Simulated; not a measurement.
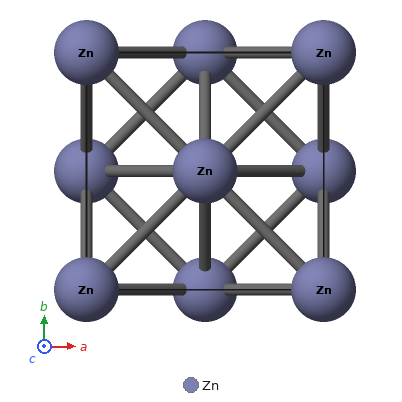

Shown here is a ball-and-stick view of the crystal, taken along the c axis. Lines trace the edges of the conventional unit cell.

Cell: a = 3.93 Å, b = 3.93 Å, c = 3.93 Å, α = 90.00°, β = 90.00°, γ = 90.00°.

Connected in the drawing: Zn–Zn up to 2.98 Å (cut-off distances).

The composition is Zn.

### Which Bravais lattice does it have?

Face-centred cubic.

### Describe the connectivity.

The bonds build a three-dimensional framework.

It goes back to a structure listed in the Materials Project. Earlier steps of the study may have refined or changed the cell and positions. The program was used for an electronic-structure calculation on it.

Time and hardware: a run of the PBE single point behind this needed 0.29 s of wall time on one thread of Intel Xeon 6975P-C (Granite Rapids). The host was shared, so the time is rough. The program was a development build.
